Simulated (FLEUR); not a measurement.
# InAs: 7 runs along one coordinate

System: InAs (P6₃mc, 4 atoms in the cell).
Method: Kohn-Sham DFT of a periodic cell, PBEsol, all-electron, no spin polarisation (FLEUR MaX-R8.1 (later development tree)).

The 7 runs differ only in the geometry, by an even scaling of the cell at fixed fractional positions. The structure derives from a Materials Project entry.

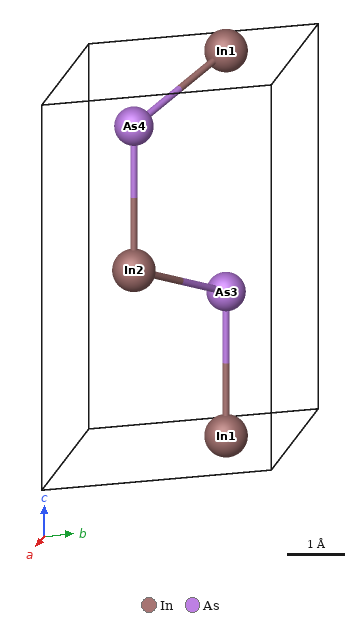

Figure 1. The structure of run 4 (ball-and-stick view of the cell of the calculation, seen slightly off an axis; atoms are numbered from 1 in the order of the input). An atom can appear more than once, as a periodic image.

### Input of run 4
```
<?xml version="1.0" encoding="UTF-8" standalone="no"?>
<fleurInput fleurInputVersion="0.39">
   <comment>
      InAs                                                                                                
   </comment>
   <calculationSetup>
      <cutoffs Kmax="4.5" Gmax="13.9" GmaxXC="13.9" numbands="0"/>
      <scfLoop itmax="60" minDistance="0.00001" maxIterBroyd="15" imix="Anderson" alpha="0.05" precondParam="0.0" spinf="2.0" sdNocoIR="T"/>
      <coreElectrons ctail="T" frcor="F" kcrel="0" coretail_lmax="0"/>
      <xcFunctional name="PBEs" relativisticCorrections="F"/>
      <magnetism jspins="1"/>
      <soc l_soc="F" theta="0.0" phi="0.0" spav="F"/>
      <expertModes spex="0" secvar="F"/>
      <geometryOptimization l_f="F" forcealpha="1.0" forcemix="BFGS" epsdisp="0.00001" epsforce="0.00001"/>
      <ldaU l_linMix="F" mixParam="0.05" spinf="1.0"/>
   </calculationSetup>
   <cell>
      <bzIntegration valenceElectrons="84.0" mode="hist" fermiSmearingEnergy="0.00183747">
         <kPointListSelection listName="default-1"/>
         <!-- k-points included here -->
         <xi:include xmlns:xi="http://www.w3.org/2001/XInclude" href="kpts.xml"> </xi:include>
      </bzIntegration>
      <!-- symmetry operations included here -->
      <xi:include xmlns:xi="http://www.w3.org/2001/XInclude" href="sym.xml"> </xi:include>
      <bulkLattice scale="1.0">
         <bravaisMatrix>
            <row-1>    8.1473646476274659     0.0000000000000000     0.0000000000000000</row-1>
            <row-2>   -4.0736823239082192     7.0558247587375744     0.0000000000000000</row-2>
            <row-3>    0.0000000000000000     0.0000000000000000    13.3958633022137619</row-3>
         </bravaisMatrix>
      </bulkLattice>
   </cell>
   <atomSpecies>
      <species name="Indium (In)" element="In" atomicNumber="49">
         <mtSphere radius="2.31" gridPoints="787" logIncrement="0.016"/>
         <atomicCutoffs lmax="10" lnonsphr="10"/>
         <electronConfig flipSpins="F">
            <coreConfig>(1s1/2) (2s1/2) (2p1/2) (2p3/2) (3s1/2) (3p1/2) (3p3/2) (3d3/2) (3d5/2)</coreConfig>
            <valenceConfig>(4s1/2) (4p1/2) (4p3/2) (5s1/2) (4d3/2) (4d5/2) (5p1/2) (5p3/2)</valenceConfig>
            <stateOccupation state="(5p1/2)" spinUp="0.166667" spinDown="0.166667"/>
            <stateOccupation state="(5p3/2)" spinUp="0.333333" spinDown="0.333333"/>
         </electronConfig>
         <energyParameters s="5" p="5" d="4" f="4"/>
         <lo type="SCLO" l="0" n="4" eDeriv="0"/>
         <lo type="SCLO" l="1" n="4" eDeriv="0"/>
         <lo type="SCLO" l="1" n="4" eDeriv="1"/>
         <lo type="SCLO" l="2" n="4" eDeriv="2"/>
         <lo type="SCLO" l="3" n="4" eDeriv="2"/>
      </species>
      <species name="Arsenic (As)" element="As" atomicNumber="33">
         <mtSphere radius="2.18" gridPoints="745" logIncrement="0.017"/>
         <atomicCutoffs lmax="9" lnonsphr="9"/>
         <electronConfig flipSpins="F">
            <coreConfig>(1s1/2) (2s1/2) (2p1/2) (2p3/2) (3s1/2)</coreConfig>
            <valenceConfig>(3p1/2) (3p3/2) (4s1/2) (3d3/2) (3d5/2) (4p1/2) (4p3/2)</valenceConfig>
            <stateOccupation state="(4p1/2)" spinUp="0.500000" spinDown="0.500000"/>
            <stateOccupation state="(4p3/2)" spinUp="1.000000" spinDown="1.000000"/>
         </electronConfig>
         <energyParameters s="4" p="4" d="3" f="4"/>
         <lo type="SCLO" l="1" n="3" eDeriv="0"/>
         <lo type="SCLO" l="1" n="3" eDeriv="1"/>
         <lo type="HELO" l="2" n="4" eDeriv="0"/>
         <lo type="HELO" l="2" n="4" eDeriv="1"/>
         <lo type="SCLO" l="0" n="4" eDeriv="2"/>
         <lo type="SCLO" l="3" n="4" eDeriv="2"/>
      </species>
   </atomSpecies>
   <atomGroups>
      <atomGroup species="Indium (In)">
         <relPos label="                   1">1.000/3.000 -1.000/3.000 .0005881400</relPos>
         <relPos label="                   2">-1.000/3.000 1.000/3.000 -.4994118600</relPos>
         <force calculate="T" relaxXYZ="TTT"/>
      </atomGroup>
      <atomGroup species="Arsenic (As)">
         <relPos label="                   3">1.000/3.000 -1.000/3.000 .3749118600</relPos>
         <relPos label="                   4">-1.000/3.000 1.000/3.000 -.1250881400</relPos>
         <force calculate="T" relaxXYZ="TTT"/>
      </atomGroup>
   </atomGroups>
   <output dos="F" band="F" slice="F">
      <checks vchk="F" cdinf="F"/>
      <bandDOS minEnergy="-.5*Htr" maxEnergy="0.5*Htr" sigma="0.015" storeEVData="T"/>
      <vacuumDOS vacdos="F" integ="F" star="F" nstars="0" locx1="0.0" locy1="0.0" locx2="0.0" locy2="0.0" nstm="0" tworkf="0.0"/>
      <unfoldingBand unfoldBand="F" supercellX="1" supercellY="1" supercellZ="1"/>
      <plotting iplot="0" polar="F">
         <plot TwoD="T" vec1="  1.0  0.0  0.0" vec2="  0.0  1.0  0.0" vec3="  0.0  0.0  1.0" zero="  0.0  0.0  0.0" file="plot"/>
      </plotting>
      <chargeDensitySlicing numkpt="0" minEigenval="0.0" maxEigenval="0.0" nnne="0" pallst="F"/>
      <specialOutput eonly="F"/>
      <moessbauerParams electricFieldGradient="T" isomerShift="T" coreHyperfine="T" valenceHyperfine="T"/>
      <magneticCircularDichroism mcd="F" energyLo="-10.0" energyUp="0.0"/>
   </output>
  <!-- We include the file relax.xml here to enable relaxations (see documentation) -->
  <xi:include xmlns:xi="http://www.w3.org/2001/XInclude" href="relax.xml"> <xi:fallback/> </xi:include>
</fleurInput>
```

Command:
```bash
inpgen -f crystal.txt -profile fastHighL; mpirun -n 4 fleur_MPI -pe_per_kpt 1
```

Run 5 has the same physical settings and fractional positions; its lattice vectors (Å) are:
```
   4.339953    0.000000    0.000000
  -2.169976    3.758509    0.000000
   0.000000    0.000000    7.135733
```

### Results, with one run withheld

| run | volume per atom (Å³) | free energy per atom, from the lowest run given (meV) |
| --- | --- | --- |
| 1 | 26.817 | 12.57 |
| 2 | 27.387 | 3.94 |
| 3 | 27.958 | 0.00 |
| 4 | 28.529 | 0.33 |
| 5 | 29.099 | ? |
| 6 | 29.670 | 11.70 |
| 7 | 30.240 | 22.04 |

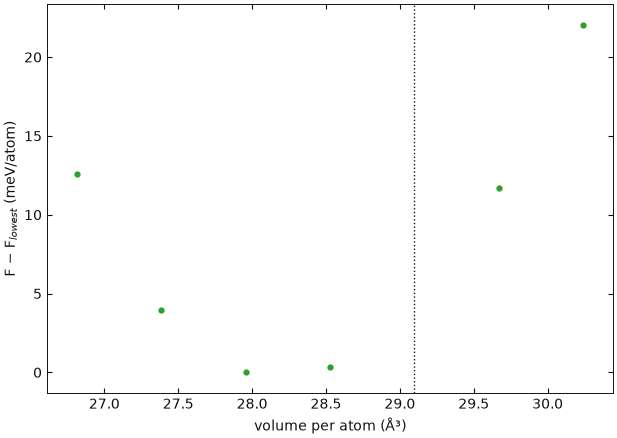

Figure 2. Free energy per atom of the runs given; the dotted line marks run 5.

What should run 5 give?

A cubic polynomial in V^(−2/3) (the Birch–Murnaghan form), fitted to the 6 runs given, misses them by at most 0.02 meV per atom. With x = V^(−2/3) − 0.10745 Å⁻², it reads F = −0.11972 − 920.1 x + 9.3832e+05 x² + 3.2757e+06 x³ (meV per atom). At run 5 it gives 4.34 meV per atom, and the run itself gives 4.33. The fit has its minimum at 28.199 Å³ per atom, where V d²F/dV² gives 55.5 GPa. Cell shape and fractional positions are held, so this is the stiffness under even scaling; the relaxed bulk modulus wasn't computed.

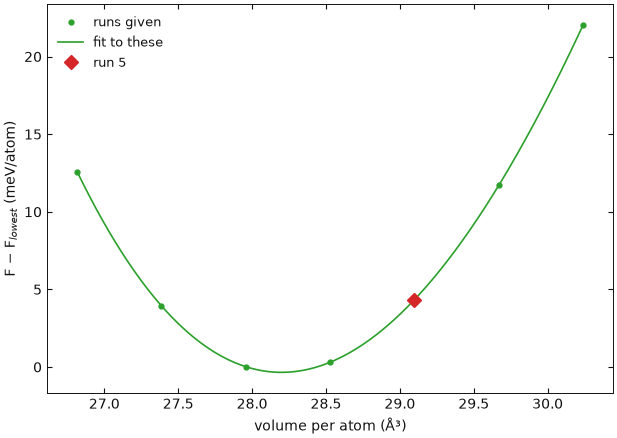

Figure 3. The fit and the withheld run.

### Output (run 5)
```
Welcome to FLEUR        (www.flapw.de)
      MaX-Release 8.1          (www.max-centre.eu)

 ========== k-point set info ==========
 Selected k-point list: default-1
 k-point list type: mesh
 7 x 7 x 4
 Number of k points: 24

 ------------Calculation Setup---------------------------
 Number of MPI-tasks      :            4
 Number of PE/node        :            4
 Number of OMP-threads    :            1
 Using exactly            1  PE per kpt
 Using exactly            1  PE per kpt
 k-points in parallel     :            4
 pe's per k-point         :            1
 No of k-point loops      :            6
 Using exactly            1  PE per kpt
 Using exactly            1  PE per kpt
 Eigenvalue solver        :       lapack
 Number of basis functions:         1392
 Approximate size of matrices (H+S) per k-point:         0.058 GB
 --------------------------------------------------------

 Iteration:     1   Distance:       5.84265309 me/bohr^3

 Iteration:     2   Distance:       5.40132892 me/bohr^3

 Iteration:     3   Distance:       2.87197986 me/bohr^3

 Iteration:     4   Distance:       0.93905410 me/bohr^3

 Iteration:     5   Distance:       0.83061502 me/bohr^3

 Iteration:     6   Distance:       0.10596288 me/bohr^3

 Iteration:     7   Distance:       0.04726710 me/bohr^3

 Iteration:     8   Distance:       0.03548624 me/bohr^3

 Iteration:     9   Distance:       0.00414468 me/bohr^3

 Iteration:    10   Distance:       0.00174690 me/bohr^3

 Iteration:    11   Distance:       0.00070016 me/bohr^3

 Iteration:    12   Distance:       0.00016980 me/bohr^3

 Iteration:    13   Distance:       0.00007293 me/bohr^3

 Iteration:    14   Distance:       0.00004497 me/bohr^3

 Iteration:    15   Distance:       0.00000680 me/bohr^3

 ********************************************************************
 Run finished successfully
 Stop message:
   all done
 ********************************************************************
```

Wall time of the runs with 4 atoms in the input: PBEsol single point, 3.2 min; PBEsol equation of state (6 runs), 2.8 to 3.8 min each. They ran on 4 MPI ranks of Arm Neoverse V2. Each time covers all that its run computed. The hosts were shared with other jobs.
